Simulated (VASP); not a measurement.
## Optical-spectrum calculation of NaI (part 2 of 3)

Continued. System: NaI (Fm-3m, 2 atoms in the cell). Method: Kohn-Sham DFT of a periodic cell, PBE, VASP PAW PBE potentials, recommended, no spin polarisation (VASP 6.6.1); cutoff 520 eV, 8×8×8 k-mesh, Gaussian smearing of 0.03 eV. The structure derives from an entry of the Crystallography Open Database.

Geometry of the input (Å; fractional positions):
```
0.0000  3.2046  3.2046
3.2046  0.0000  3.2046
3.2046  3.2046  0.0000
Na 1.0000  1.0000  -0.0000
I  0.5000  0.5000  0.5000
```

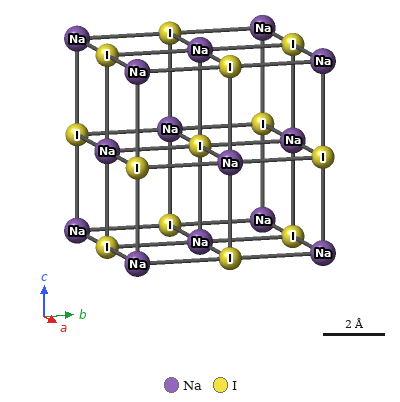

Fig. 1: The input geometry (ball-and-stick view of the cell 4 times as large as that of the calculation, set on its symmetry axes, seen slightly off an axis). An atom can appear more than once, as a periodic image.

Parts of OUTCAR, continued
```
 -----------------------------------------------------------------------------------
      0.00000      0.00000      0.00000        -0.000000      0.000000      0.000000
      3.20455      3.20455      3.20455         0.000000     -0.000000     -0.000000
 -----------------------------------------------------------------------------------
    total drift:                                0.000000      0.000000      0.000000

  FREE ENERGIE OF THE ION-ELECTRON SYSTEM (eV)
  ---------------------------------------------------
  free  energy   TOTEN  =        -5.3763589303 eV

  energy  without entropy=       -5.3763589303  energy(sigma->0) =       -5.37635893

 electrical conductivity sigma (Mega S m-1) (frequency dependency in vasprun.xml)
  --------------------------------------------------------------------------------------
       0.000       0.000      -0.000
       0.000       0.000      -0.000
       0.000      -0.000       0.000

  frequency dependent IMAGINARY DIELECTRIC FUNCTION (independent particle, no local field effects) density-density
     E(ev)      X         Y         Z        XY        YZ        ZX
  --------------------------------------------------------------------------------------------------------------
     0.00000     0.00000     0.00000     0.00000     0.00000     0.00000     0.00000
     0.61022     0.00755     0.00755     0.00755     0.00000     0.00000    -0.00000
     1.22045     0.01608     0.01608     0.01608     0.00000     0.00000    -0.00000
     1.83067     0.02706     0.02706     0.02706     0.00000     0.00000     0.00000
     2.44090     0.04340     0.04340     0.04340     0.00000     0.00000     0.00000
     3.05112     0.07462     0.07462     0.07462     0.00000     0.00000     0.00000
     3.66134     0.35714     0.35714     0.35714     0.00000     0.00000     0.00000
     4.27157     1.35910     1.35910     1.35910     0.00000     0.00000     0.00000
     4.88179     1.25653     1.25653     1.25653     0.00000     0.00000    -0.00000
     5.49201     4.76319     4.76319     4.76319     0.00000     0.00000     0.00000
     6.10224     8.08923     8.08923     8.08923     0.00000     0.00000    -0.00000
     6.71246     6.18319     6.18319     6.18319    -0.00000     0.00000    -0.00000
     7.32269     6.35153     6.35153     6.35153     0.00000     0.00000    -0.00000
     7.93291     5.65823     5.65823     5.65823     0.00000     0.00000     0.00000
     8.54313     4.62046     4.62046     4.62046     0.00000    -0.00000    -0.00000
     9.15336     2.84352     2.84352     2.84352    -0.00000     0.00000    -0.00000
     9.76358     2.26251     2.26251     2.26251     0.00000    -0.00000    -0.00000
    10.37380     1.42305     1.42305     1.42305    -0.00000     0.00000     0.00000
    10.98403     1.10187     1.10187     1.10187    -0.00000    -0.00000     0.00000
    11.59425     0.86356     0.86356     0.86356    -0.00000    -0.00000     0.00000
    12.20448     0.69878     0.69878     0.69878    -0.00000     0.00000    -0.00000
    12.81470     0.70338     0.70338     0.70338    -0.00000    -0.00000    -0.00000
    13.42492     0.66796     0.66796     0.66796    -0.00000    -0.00000    -0.00000
    14.03515     0.47177     0.47177     0.47177     0.00000     0.00000     0.00000
    14.64537     0.45012     0.45012     0.45012    -0.00000    -0.00000    -0.00000
    15.25559     0.47448     0.47448     0.47448    -0.00000     0.00000    -0.00000
    15.86582     0.39298     0.39298     0.39298    -0.00000     0.00000     0.00000
    16.47604     0.40210     0.40210     0.40210    -0.00000    -0.00000     0.00000
    17.08627     0.31660     0.31660     0.31660    -0.00000    -0.00000     0.00000
    17.69649     0.28778     0.28778     0.28778    -0.00000    -0.00000     0.00000
    18.30671     0.19114     0.19114     0.19114     0.00000    -0.00000     0.00000
    18.91694     0.13393     0.13393     0.13393    -0.00000    -0.00000     0.00000
    19.52716     0.13437     0.13437     0.13437    -0.00000    -0.00000     0.00000
    20.13738     0.11330     0.11330     0.11330     0.00000     0.00000    -0.00000
    20.74761     0.11457     0.11457     0.11457     0.00000     0.00000    -0.00000
    21.35783     0.11465     0.11465     0.11465     0.00000    -0.00000     0.00000
    21.96806     0.07981     0.07981     0.07981    -0.00000    -0.00000     0.00000
    22.57828     0.07855     0.07855     0.07855    -0.00000    -0.00000     0.00000
    23.18850     0.04901     0.04901     0.04901    -0.00000     0.00000     0.00000
    23.79873     0.03866     0.03866     0.03866    -0.00000    -0.00000     0.00000
    24.40895     0.03601     0.03601     0.03601    -0.00000    -0.00000     0.00000
    25.01918     0.03805     0.03805     0.03805    -0.00000    -0.00000    -0.00000
    25.62940     0.03447     0.03447     0.03447    -0.00000    -0.00000    -0.00000
    26.23962     0.03597     0.03597     0.03597    -0.00000    -0.00000    -0.00000
    26.84985     0.03316     0.03316     0.03316    -0.00000    -0.00000     0.00000
    27.46007     0.05638     0.05638     0.05638    -0.00000    -0.00000    -0.00000
    28.07029     0.08318     0.08318     0.08318    -0.00000    -0.00000     0.00000
    28.68052     0.04769     0.04769     0.04769    -0.00000    -0.00000     0.00000
    29.29074     0.06252     0.06252     0.06252    -0.00000    -0.00000    -0.00000
    29.90097     0.04315     0.04315     0.04315    -0.00000    -0.00000     0.00000
    30.51119     0.02301     0.02301     0.02301    -0.00000    -0.00000     0.00000
    31.12141     0.02905     0.02905     0.02905     0.00000     0.00000    -0.00000
    31.73164     0.02248     0.02248     0.02248     0.00000     0.00000    -0.00000
    32.34186     0.01776     0.01776     0.01776    -0.00000     0.00000     0.00000
    32.95208     0.03444     0.03444     0.03444    -0.00000     0.00000     0.00000
    33.56231     0.03844     0.03844     0.03844     0.00000     0.00000    -0.00000
    34.17253     0.01998     0.01998     0.01998    -0.00000     0.00000     0.00000
    34.78276     0.03524     0.03524     0.03524     0.00000    -0.00000    -0.00000
    35.39298     0.05341     0.05341     0.05341     0.00000    -0.00000     0.00000
    36.00320     0.02223     0.02223     0.02223    -0.00000    -0.00000    -0.00000
    36.61343     0.03541     0.03541     0.03541     0.00000     0.00000    -0.00000
    37.22365     0.04278     0.04278     0.04278     0.00000     0.00000     0.00000
    37.83387     0.05113     0.05113     0.05113     0.00000     0.00000    -0.00000
    38.44410     0.04796     0.04796     0.04796    -0.00000     0.00000    -0.00000
    39.05432     0.02878     0.02878     0.02878     0.00000     0.00000    -0.00000
    39.66455     0.04131     0.04131     0.04131    -0.00000    -0.00000    -0.00000
    40.27477     0.04767     0.04767     0.04767    -0.00000    -0.00000     0.00000
    40.88499     0.03072     0.03072     0.03072     0.00000     0.00000    -0.00000
    41.49522     0.03457     0.03457     0.03457     0.00000     0.00000     0.00000
    42.10544     0.02844     0.02844     0.02844    -0.00000    -0.00000     0.00000
    42.71566     0.05162     0.05162     0.05162    -0.00000    -0.00000    -0.00000
    43.32589     0.03750     0.03750     0.03750    -0.00000     0.00000    -0.00000
    43.93611     0.03219     0.03219     0.03219     0.00000     0.00000     0.00000
    44.54634     0.04353     0.04353     0.04353    -0.00000    -0.00000     0.00000
    45.15656     0.04840     0.04840     0.04840     0.00000     0.00000    -0.00000
    45.76678     0.04209     0.04209     0.04209     0.00000    -0.00000     0.00000
    46.37701     0.05020     0.05020     0.05020    -0.00000     0.00000    -0.00000
    46.98723     0.05052     0.05052     0.05052    -0.00000    -0.00000     0.00000
    47.59746     0.06644     0.06644     0.06644    -0.00000     0.00000    -0.00000
    48.20768     0.07271     0.07271     0.07271    -0.00000    -0.00000    -0.00000
    48.81790     0.04159     0.04159     0.04159    -0.00000    -0.00000     0.00000
    49.42813     0.01569     0.01569     0.01569    -0.00000    -0.00000    -0.00000
    50.03835     0.00772     0.00772     0.00772    -0.00000     0.00000    -0.00000
    50.64857     0.00401     0.00401     0.00401    -0.00000     0.00000     0.00000
    51.25880     0.00132     0.00132     0.00132     0.00000    -0.00000     0.00000
    51.86902     0.00088     0.00088     0.00088    -0.00000    -0.00000     0.00000
    52.47925     0.00071     0.00071     0.00071    -0.00000    -0.00000    -0.00000
    53.08947     0.00060     0.00060     0.00060    -0.00000    -0.00000    -0.00000
    53.69969     0.00053     0.00053     0.00053    -0.00000    -0.00000    -0.00000
    54.30992     0.00048     0.00048     0.00048    -0.00000    -0.00000    -0.00000
    54.92014     0.00043     0.00043     0.00043    -0.00000    -0.00000    -0.00000
    55.53036     0.00040     0.00040     0.00040    -0.00000    -0.00000    -0.00000
    56.14059     0.00037     0.00037     0.00037    -0.00000    -0.00000    -0.00000
    56.75081     0.00034     0.00034     0.00034    -0.00000    -0.00000    -0.00000
    57.36104     0.00032     0.00032     0.00032    -0.00000    -0.00000    -0.00000
    57.97126     0.00030     0.00030     0.00030    -0.00000    -0.00000    -0.00000
    58.58148     0.00029     0.00029     0.00029    -0.00000    -0.00000    -0.00000
    59.19171     0.00027     0.00027     0.00027    -0.00000    -0.00000    -0.00000
    59.80193     0.00026     0.00026     0.00026    -0.00000    -0.00000    -0.00000
    60.41215     0.00025     0.00025     0.00025    -0.00000    -0.00000    -0.00000

  frequency dependent      REAL DIELECTRIC FUNCTION (independent particle, no local field effects) density-density
     E(ev)        X           Y           Z          XY          YZ          ZX
  --------------------------------------------------------------------------------------------------------------
     0.00000     3.75653     3.75653     3.75653     0.00000     0.00000    -0.00000
     0.61022     3.77929     3.77929     3.77929     0.00000     0.00000    -0.00000
     1.22045     3.85050     3.85050     3.85050     0.00000     0.00000    -0.00000
     1.83067     3.98018     3.98018     3.98018     0.00000     0.00000    -0.00000
     2.44090     4.19071     4.19071     4.19071     0.00000     0.00000    -0.00000
     3.05112     4.53603     4.53603     4.53603     0.00000     0.00000    -0.00000
     3.66134     5.18708     5.18708     5.18708     0.00000     0.00000    -0.00000
     4.27157     6.08445     6.08445     6.08445     0.00000     0.00000    -0.00000
     4.88179     7.10029     7.10029     7.10029     0.00000     0.00000    -0.00000
     5.49201     6.97378     6.97378     6.97378     0.00000     0.00000     0.00000
     6.10224     2.57640     2.57640     2.57640    -0.00000    -0.00000    -0.00000
     6.71246     2.58274     2.58274     2.58274    -0.00000    -0.00000    -0.00000
     7.32269     1.38599     1.38599     1.38599    -0.00000    -0.00000    -0.00000
     7.93291     1.00878     1.00878     1.00878    -0.00000    -0.00000     0.00000
     8.54313    -1.50468    -1.50468    -1.50468    -0.00000    -0.00000     0.00000
     9.15336    -1.66973    -1.66973    -1.66973     0.00000    -0.00000     0.00000
     9.76358    -1.78456    -1.78456    -1.78456    -0.00000    -0.00000     0.00000
    10.37380    -1.11652    -1.11652    -1.11652    -0.00000    -0.00000     0.00000
    10.98403    -1.04765    -1.04765    -1.04765    -0.00000     0.00000     0.00000
    11.59425    -0.64449    -0.64449    -0.64449    -0.00000     0.00000    -0.00000
    12.20448    -0.43908    -0.43908    -0.43908    -0.00000    -0.00000     0.00000
    12.81470    -0.24937    -0.24937    -0.24937    -0.00000    -0.00000     0.00000
    13.42492     0.02410     0.02410     0.02410     0.00000    -0.00000     0.00000
    14.03515    -0.02657    -0.02657    -0.02657    -0.00000    -0.00000    -0.00000
    14.64537     0.23855     0.23855     0.23855    -0.00000     0.00000     0.00000
    15.25559     0.12486     0.12486     0.12486    -0.00000     0.00000     0.00000
    15.86582     0.22923     0.22923     0.22923     0.00000    -0.00000     0.00000
    16.47604     0.23849     0.23849     0.23849    -0.00000    -0.00000     0.00000
    17.08627     0.19251     0.19251     0.19251    -0.00000    -0.00000     0.00000
    17.69649     0.26075     0.26075     0.26075     0.00000    -0.00000     0.00000
    18.30671     0.28524     0.28524     0.28524    -0.00000     0.00000    -0.00000
    18.91694     0.38245     0.38245     0.38245    -0.00000     0.00000     0.00000
    19.52716     0.42794     0.42794     0.42794     0.00000     0.00000    -0.00000
    20.13738     0.48729     0.48729     0.48729     0.00000     0.00000    -0.00000
    20.74761     0.47133     0.47133     0.47133    -0.00000    -0.00000     0.00000
    21.35783     0.52157     0.52157     0.52157    -0.00000     0.00000     0.00000
    21.96806     0.54531     0.54531     0.54531    -0.00000    -0.00000    -0.00000
    22.57828     0.57008     0.57008     0.57008    -0.00000    -0.00000     0.00000
    23.18850     0.60843     0.60843     0.60843    -0.00000     0.00000     0.00000
    23.79873     0.64172     0.64172     0.64172    -0.00000    -0.00000     0.00000
    24.40895     0.66752     0.66752     0.66752    -0.00000     0.00000     0.00000
    25.01918     0.69921     0.69921     0.69921    -0.00000    -0.00000    -0.00000
    25.62940     0.71578     0.71578     0.71578    -0.00000     0.00000    -0.00000
    26.23962     0.72802     0.72802     0.72802    -0.00000     0.00000     0.00000
    26.84985     0.76041     0.76041     0.76041    -0.00000     0.00000     0.00000
    27.46007     0.77924     0.77924     0.77924    -0.00000    -0.00000     0.00000
    28.07029     0.74863     0.74863     0.74863    -0.00000     0.00000    -0.00000
    28.68052     0.75815     0.75815     0.75815    -0.00000     0.00000     0.00000
    29.29074     0.78086     0.78086     0.78086    -0.00000     0.00000     0.00000
    29.90097     0.78050     0.78050     0.78050    -0.00000     0.00000     0.00000
    30.51119     0.79746     0.79746     0.79746    -0.00000     0.00000     0.00000
    31.12141     0.80511     0.80511     0.80511    -0.00000     0.00000     0.00000
    31.73164     0.81601     0.81601     0.81601    -0.00000    -0.00000     0.00000
    32.34186     0.84404     0.84404     0.84404    -0.00000     0.00000     0.00000
    32.95208     0.85214     0.85214     0.85214    -0.00000     0.00000     0.00000
    33.56231     0.85037     0.85037     0.85037    -0.00000     0.00000    -0.00000
    34.17253     0.84841     0.84841     0.84841    -0.00000    -0.00000     0.00000
    34.78276     0.86842     0.86842     0.86842    -0.00000    -0.00000    -0.00000
    35.39298     0.85931     0.85931     0.85931     0.00000     0.00000     0.00000
    36.00320     0.86036     0.86036     0.86036     0.00000    -0.00000    -0.00000
    36.61343     0.89472     0.89472     0.89472    -0.00000     0.00000     0.00000
    37.22365     0.87443     0.87443     0.87443    -0.00000     0.00000    -0.00000
    37.83387     0.87554     0.87554     0.87554    -0.00000     0.00000     0.00000
    38.44410     0.86961     0.86961     0.86961    -0.00000    -0.00000     0.00000
    39.05432     0.87685     0.87685     0.87685    -0.00000    -0.00000     0.00000
    39.66455     0.87360     0.87360     0.87360    -0.00000    -0.00000     0.00000
    40.27477     0.87714     0.87714     0.87714    -0.00000    -0.00000     0.00000
    40.88499     0.86708     0.86708     0.86708    -0.00000     0.00000     0.00000
    41.49522     0.89250     0.89250     0.89250    -0.00000     0.00000     0.00000
    42.10544     0.89862     0.89862     0.89862    -0.00000     0.00000    -0.00000
    42.71566     0.88828     0.88828     0.88828    -0.00000    -0.00000     0.00000
    43.32589     0.89255     0.89255     0.89255     0.00000    -0.00000     0.00000
    43.93611     0.90205     0.90205     0.90205     0.00000     0.00000    -0.00000
    44.54634     0.90476     0.90476     0.90476    -0.00000    -0.00000    -0.00000
    45.15656     0.90976     0.90976     0.90976    -0.00000    -0.00000    -0.00000
    45.76678     0.90707     0.90707     0.90707    -0.00000    -0.00000    -0.00000
    46.37701     0.89319     0.89319     0.89319    -0.00000    -0.00000     0.00000
    46.98723     0.90770     0.90770     0.90770    -0.00000    -0.00000     0.00000
    47.59746     0.93154     0.93154     0.93154    -0.00000    -0.00000    -0.00000
    48.20768     0.89593     0.89593     0.89593    -0.00000    -0.00000     0.00000
    48.81790     0.84401     0.84401     0.84401    -0.00000     0.00000     0.00000
    49.42813     0.87368     0.87368     0.87368    -0.00000     0.00000     0.00000
    50.03835     0.87897     0.87897     0.87897    -0.00000    -0.00000     0.00000
    50.64857     0.89308     0.89308     0.89308    -0.00000     0.00000     0.00000
    51.25880     0.89777     0.89777     0.89777    -0.00000    -0.00000     0.00000
    51.86902     0.90414     0.90414     0.90414    -0.00000    -0.00000     0.00000
    52.47925     0.90894     0.90894     0.90894    -0.00000    -0.00000     0.00000
    53.08947     0.91292     0.91292     0.91292    -0.00000    -0.00000     0.00000
    53.69969     0.91637     0.91637     0.91637    -0.00000    -0.00000     0.00000
    54.30992     0.91944     0.91944     0.91944    -0.00000    -0.00000     0.00000
    54.92014     0.92221     0.92221     0.92221    -0.00000    -0.00000     0.00000
    55.53036     0.92474     0.92474     0.92474    -0.00000    -0.00000     0.00000
    56.14059     0.92708     0.92708     0.92708    -0.00000    -0.00000     0.00000
    56.75081     0.92925     0.92925     0.92925    -0.00000    -0.00000     0.00000
    57.36104     0.93129     0.93129     0.93129    -0.00000    -0.00000     0.00000
    57.97126     0.93320     0.93320     0.93320    -0.00000    -0.00000     0.00000
    58.58148     0.93500     0.93500     0.93500    -0.00000    -0.00000     0.00000
    59.19171     0.93671     0.93671     0.93671    -0.00000    -0.00000     0.00000
    59.80193     0.93833     0.93833     0.93833    -0.00000    -0.00000     0.00000
    60.41215     0.93987     0.93987     0.93987    -0.00000    -0.00000     0.00000
```

Time and hardware: the VASP run behind this (2 atoms in its input) took 36 s (wall time) on one MPI rank of AMD EPYC 9R45 (Zen 5). The command was `mpirun -np 1 vasp_std > vasp.out`. The host was shared with other jobs.
